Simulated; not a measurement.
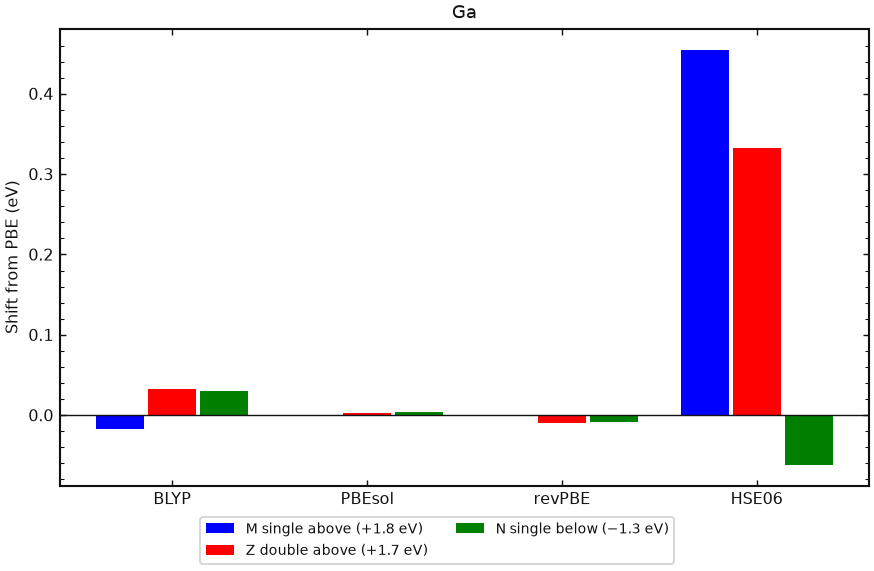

Levels near the Fermi level of Ga, space group C2/c, 2 atoms in the primitive cell (a = 4.26 Å, b = 4.26 Å, c = 3.33 Å, α = 90.66°, β = 90.66°, γ = 142.09°), a metal, by five methods on one cell, as shifts from PBE. Each level is counted from the Fermi level of its run and named by k point, degeneracy (spin aside) and side; the legend gives its PBE energy. In reduced coordinates of the cell that was run, M is (−0.5, 0, 0.5), Z is (0, 0, 0.5) and N is (−0.5, 0, 0).

### Which method departs most from PBE, and how?

HSE06: it moves M single above by +0.46 eV, Z double above by +0.33 eV and N single below by −0.06 eV. Exact exchange pushes filled levels down from the Fermi level and so widens the occupied bands. At these levels the other methods stay within 0.03 eV of PBE.

```
method  M single above (eV)  Z double above (eV)  N single below (eV)
  BLYP                 1.73                 1.73                −1.31
   PBE                 1.75                 1.70                −1.34
PBEsol                 1.75                 1.70                −1.34
revPBE                 1.75                 1.69                −1.35
 HSE06                 2.21                 2.03                −1.40
```

Settings. BLYP: built-in PAW, 10×10×8 k mesh, 420 eV cutoff, Fermi-Dirac smearing of 0.05 eV. PBE: built-in PAW, 10×10×8 k mesh, 420 eV cutoff, Fermi-Dirac smearing of 0.05 eV. PBEsol: built-in PAW, 10×10×8 k mesh, 420 eV cutoff, Fermi-Dirac smearing of 0.05 eV. revPBE: built-in PAW, 10×10×8 k mesh, 420 eV cutoff, Fermi-Dirac smearing of 0.05 eV. HSE06: built-in PAW, 6×6×6 k mesh, 420 eV cutoff, Fermi-Dirac smearing of 0.05 eV. No run carries moments or holds spin-orbit coupling.

This isn't the form of Ga at room conditions, which is orthorhombic. BLYP, PBEsol, revPBE and HSE06: the PAW data sets were made with another functional. HSE06: the k mesh is coarse, so the values aren't converged, least of all with exact exchange. The meshes or smearings differ, which moves the Fermi levels.

Wall-clock times with 2 atoms in the input: PBE single point, 5 s on 2 threads; revPBE band structure, 6.7 s on 2 threads; BLYP band structure, 7.2 s on 2 threads; PBEsol single point, 10 s on one thread; HSE06 single point, 25 s on one NVIDIA H100 GPU, with 2 threads. They ran on 1 to 2 threads of various AMD EPYC, Arm Neoverse and Intel Xeon processors, plus one NVIDIA H100 GPU for one of the runs. The times give a sense of scale, and aren't a controlled comparison. The hosts were shared, and the program was a development build.
